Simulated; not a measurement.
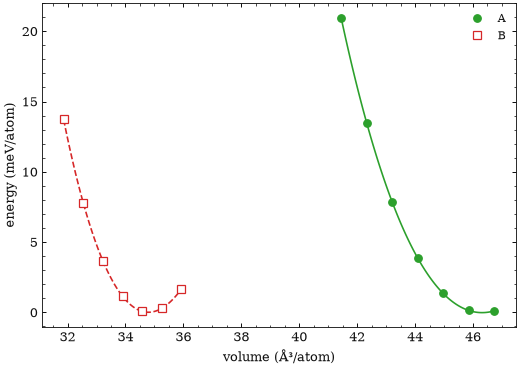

The figure compares two calculations of the energy against volume, each curve from its own zero. The first is for KI, space group Fm-3m (No. 225).

The cell holds 2 atoms.

Method: plane-wave DFT, no spin polarisation; energies at scaled volumes of the given cell, shape and fractions fixed, counted from the fit's minimum, third-order Birch-Murnaghan fit. Level: PBE.

- k mesh: 7×7×7
- occupations: Fermi–Dirac
- smearing width: 0.05 eV
- potentials: built-in PAW
- wave cutoff: 420 eV
- density cutoff: 1680 eV

In the second, K is replaced by Na on all its sites, which gives NaI in the same structure.

> Which of A and B is the second calculation, and what did the change do?

B. The equilibrium volume falls from 46.31 to 34.79 Å³/atom (−25 %) and the bulk modulus rises from 10.6 to 15.1 GPa (+42 %).

V0 and the bulk modulus come from third-order Birch–Murnaghan fits.

Time and hardware: two timed runs behind this (PBE equation of state; inputs of 2 atoms) needed 12 s of wall time each, on one thread of Intel Xeon at 2.3 GHz. The hosts were shared with other jobs. The program was a development build.
